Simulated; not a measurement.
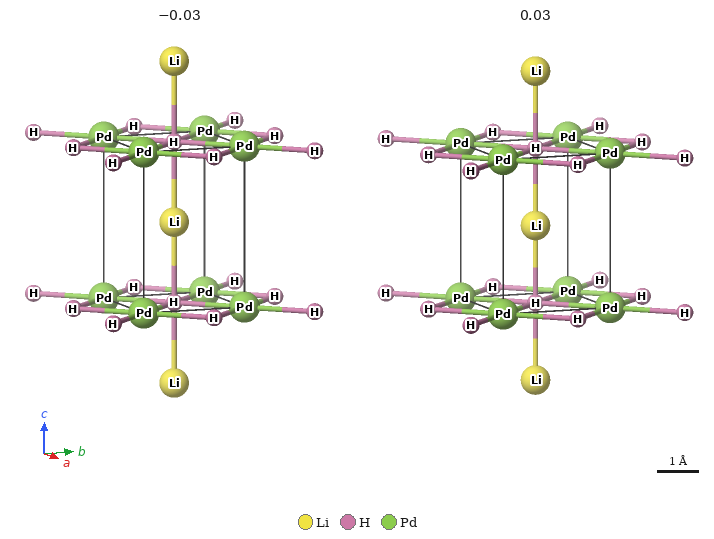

Solid LiHPd (set up in P4/mmm), under biaxial strain in the a–b plane (c relaxed, atoms fixed by symmetry), with energies (extrapolated to zero smearing) counted from the relaxed crystal, which is the row at zero. The picture shows the first and the last member. A ball-and-stick model of the cell of the calculation, seen slightly off an axis.

Computed with an electronic-structure code: DFT PBEsol, scalar-relativistic, plane waves, PAW. Settings: plane-wave cutoff 420 eV; k-point mesh 16 × 16 × 10; occupations gaussian; smearing width 0.1 eV; no spin polarisation; force threshold 0.008 eV/Å.

| strain | energy (meV/atom) | a (Å) | c (Å) |
| --- | --- | --- | --- |
| −0.03 | 20.89 | 2.671 | 4.014 |
| −0.02 | ? | ? | ? |
| −0.01 | 2.22 | 2.726 | 3.957 |
| 0.0 | 0.00 | 2.754 | 3.938 |
| 0.01 | 1.83 | 2.782 | 3.908 |
| 0.02 | 7.31 | 2.809 | 3.881 |
| 0.03 | 15.98 | 2.837 | 3.853 |

**Estimate the missing row from the others, and compare with the calculation.**

A parabola through three neighbouring rows (−0.03, −0.01, 0.0) gives, with Lagrange weights, (0.3333)(20.89) + (1.0000)(2.22) + (−0.3333)(0.00) = 9.18 meV/atom. The calculation gives 9.08 meV/atom (a = 2.699 Å, c = 3.984 Å). The estimate is 0.10 meV/atom too high. From the first member to the last: Pd–Pd 2.671 → 2.837 Å, H–Pd 1.889 → 2.006 Å, H–Li 2.007 → 1.926 Å.

The whole series:

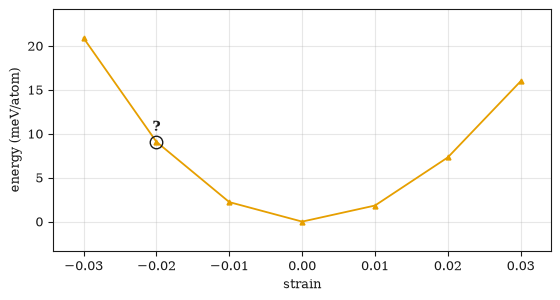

Wall-clock times with 3 atoms in the input, where recorded: PBEsol single point, 5.2 s; PBEsol cell relaxation (6 runs), 27 to 38 s each. They ran on one thread (processor not recorded). Launch command of the longest: `dft run input.yaml --threads 1 --pin off --max-ram 1331MiB --backend cpu --events-out ev --progress --plain --runs-dir out`. The times give a sense of scale, and aren't a controlled comparison. The program was a development build.
